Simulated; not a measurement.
Structure data:

```xyz
12
Lattice="9.3831 0.0000 0.0000 0.0000 6.6348 0.0000 0.0000 0.0000 20.6915" Properties=species:S:1:pos:R:3 pbc="T T T"
In    2.3458    3.3174    7.8168
In    7.0373    3.3174    7.8168
Sb    4.6915    1.6587    7.8168
Sb    0.0000    1.6587    7.8168
In    4.6915    0.4589   10.4381
In    0.0000    0.4589   10.4381
Sb    7.0373    5.4191    9.9041
Sb    2.3458    5.4191    9.9041
In    7.0373    3.2838   11.8563
In    2.3458    3.2838   11.8563
Sb    0.0000    1.9797   12.8747
Sb    4.6915    1.9797   12.8747
```

Question: What would you see if this were drawn?

Answer: The compound is InSb. It has 12 atoms to the cell (6 In, 6 Sb). In takes three kinds of site: two a cell with three Sb in a trigonal pyramidal arrangement at 2.87 to 2.96 Å; two a cell with four Sb in a distorted tetrahedral arrangement at 2.87 to 2.93 Å; two a cell with three Sb in a distorted trigonal planar arrangement at 2.87 to 2.89 Å. Sb takes three kinds of site: two a cell with three In in a trigonal pyramidal arrangement at 2.87 to 2.88 Å; two a cell with four In in a distorted tetrahedral arrangement at 2.89 to 2.96 Å; two a cell with three In in a trigonal pyramidal arrangement at 2.87 Å. The contacts within bonding distance build InSb layers parallel to (001).

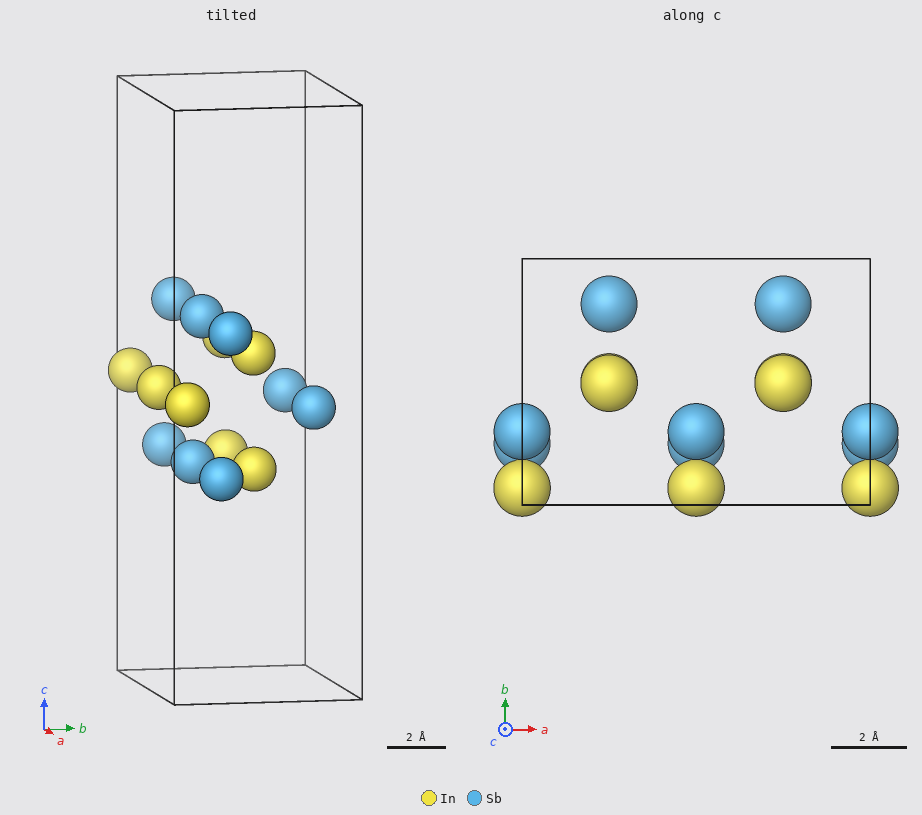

Spheres-only drawing of the structure, looking slightly off an axis and along the c axis. One simulation cell is framed, with atoms on its boundary repeated.

Source of the structure: a structure based on an entry of the Crystallography Open Database, from which, or from its relaxed cell, a slab was cut. The atoms were relaxed in a fixed cell with DFT PBE, scalar-relativistic, plane waves, PAW, but for four held in place.

Some atoms or directions were held in place while the rest relaxed, and force components of up to 0.7 eV/Å remain.

A run of the PBE relaxation behind this (12 atoms in its input) needed 1.9 min (wall time) on 4 threads of Arm Neoverse V2, with a peak memory of 2.2 GiB. The command was `dft run input.yaml --threads 4 --pin off --max-ram 10240MiB --backend cpu --events-out ev --progress --plain --runs-dir out`. The host was shared with other jobs. The program was a development build.
